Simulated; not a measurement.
Take the following structure.

```cif
data_structure
_symmetry_space_group_name_H-M 'P 1'
_symmetry_Int_Tables_number 1
_cell_length_a 2.9912
_cell_length_b 2.9912
_cell_length_c 3.3204
_cell_angle_alpha 90.000
_cell_angle_beta 90.000
_cell_angle_gamma 90.000
_cell_volume 29.71
loop_
_atom_site_label
_atom_site_type_symbol
_atom_site_fract_x
_atom_site_fract_y
_atom_site_fract_z
_atom_site_occupancy
Ta1 Ta 0.50000 0.50000 0.50000 1
Ru1 Ru 0.00000 0.00000 0.00000 1
```

Work out the structure from the coordinates.

Chemical formula TaRu. The symmetry is that of P4/mmm (No. 123), on a primitive tetragonal lattice. It has 2 atoms to the cell (1 Ta, 1 Ru). Ta is coordinated by eight Ru and four Ta (2.69 Å to Ru, 2.99 Å to Ta). Each Ru atom is coordinated by eight Ta and four Ru (2.69 Å to Ta, 2.99 Å to Ru). Some metal-metal contacts may not be counted. The bonds build a three-dimensional framework.

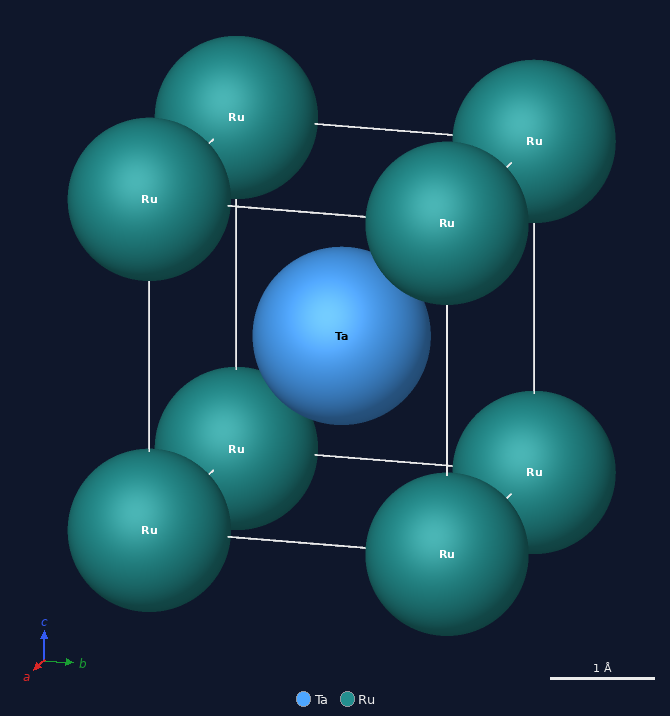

An orthographic spheres-only view of the structure, slightly off an axis. The frame is the conventional unit cell; atoms at its boundary are shown with their periodic copies. Colours: tantalum blue, ruthenium teal.

The model was built from a structure as deposited in the Crystallography Open Database. The cell was then strained or its atoms displaced on purpose. An electronic-structure calculation with the program was run on it.

At this level of theory the cell isn't at rest (compressed, at 22 GPa), so its distances can differ from those at equilibrium, the more so the softer the solid.

Cost: the run behind this (2 atoms in its input) took 6.9 s of wall time on one thread of Arm Neoverse V1, with a peak memory of 0.41 GiB. Launch command: `dft run input.yaml --threads 1 --pin off --max-ram 2048MiB --backend cpu --events-out ev --progress --plain --runs-dir out`. The host was shared, so the time is rough. The program was a development build.
